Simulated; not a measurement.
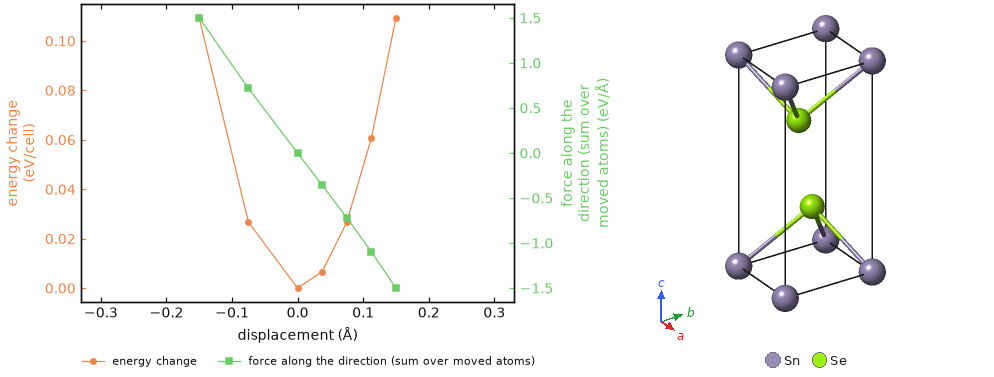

Plotted: energy change and force along the direction (sum over moved atoms) against displacement for SnSe₂, space group P-3m1 (No. 164). The cell is drawn beside the plot.

Structure:
```yaml
crystal:
  lattice:
    - [3.81100, 0.00000, 0.00000]
    - [-1.90550, 3.30042, 0.00000]
    - [0.00000, 0.00000, 6.13700]
  atoms:
    - { symbol: Sn, position: [0.00000, 0.00000, 0.00000] }
    - { symbol: Se, position: [0.33333, 0.66667, 0.25000] }
    - { symbol: Se, position: [0.66667, 0.33333, 0.75000] }
```

Computed with an electronic-structure code: all atoms of one element of a crystal moved along a line, all else fixed, by plane-wave density functional theory with PAW datasets, free energies less that of the undisturbed cell; scalar-relativistic. Level: PBEsol, no spin polarisation.

- wave cutoff: 420 eV
- k mesh: 12×12×6
- occupations: Gaussian
- smearing width: 0.05 eV
- k shift: (0, 0, 0) (mesh steps)
- start: as given
- moved element: Se
- direction: (0, −0.8203, −0.572) (Cartesian unit vector)

The points at displacement −0.225, −0.075, 0.15 and 0.3 follow from computed ones by symmetry.

The points at displacement −0.3000 Å, −0.2250 Å, 0.1875 Å, 0.2250 Å, 0.2625 Å and 0.3000 Å are left out of the plot. What values does the calculation give there?

```tsv
displacement (Å)	energy change (eV/cell)	force along the direction (sum over moved atoms) (eV/Å)
-0.3000	0.4759	3.52
-0.2250	0.2550	2.41
0.1875	0.1736	-1.93
0.2250	0.2550	-2.41
0.2625	0.3550	-2.94
0.3000	0.4759	-3.52
```

Limits of the calculation: reference crystal is not relaxed.

Timing: 9 of the runs behind this (PBEsol single point; inputs of 3 atoms) took 18 to 75 s of wall time each (median 54 s), on one thread of Intel Xeon Platinum 8259CL (Skylake/Cascade Lake). Launch command: `dft run input.yaml --threads 1 --pin off --max-ram 2560MiB --backend cpu --events-out ev --progress --plain --runs-dir out`. The hosts were shared, so the times are rough. The program was a development build.
